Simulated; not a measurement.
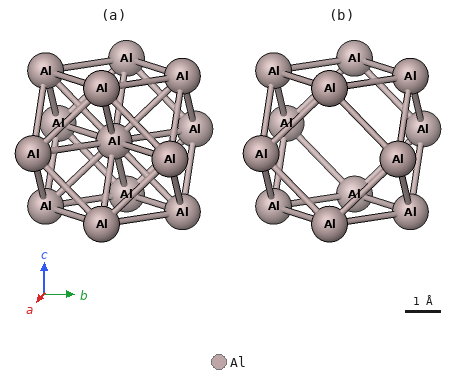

Left: perfect Al. Right: the same region with one point defect, after relaxing the atoms in a supercell of 8 sites. The picture is a ball-and-stick view of the atoms within 3.3 Å of one point, seen slightly off an axis.

Method: DFT PBE, scalar-relativistic, plane waves, PAW. (plane-wave cutoff 420 eV; k-point mesh 6 × 6 × 6; occupations gaussian; smearing width 0.1 eV; no spin polarisation) The cell is small and the k-mesh coarse, so the numbers are rough. The axes drawn are those of the host's conventional cell.

Question: Which defect is it?

Answer: An aluminium atom is taken out (a vacancy).

The charge state of the cell is 0.

Question: How does the lattice respond?

Answer: Around the empty Al site the host had 12 Al at 2.86 Å; after relaxation the nearest atoms are 12 Al at 2.86 Å. At a tolerance of 0.02 Å the relaxed supercell has space group Fm-3m.

Wall-clock times, where recorded: PBE single point (8 atoms), 0.63 s; PBE relaxation (7 atoms), 0.82 s. They ran on 4 threads of Arm Neoverse V2. The times give a sense of scale, and aren't a controlled comparison. The machines were shared, so the times are rough. The program was a development build.
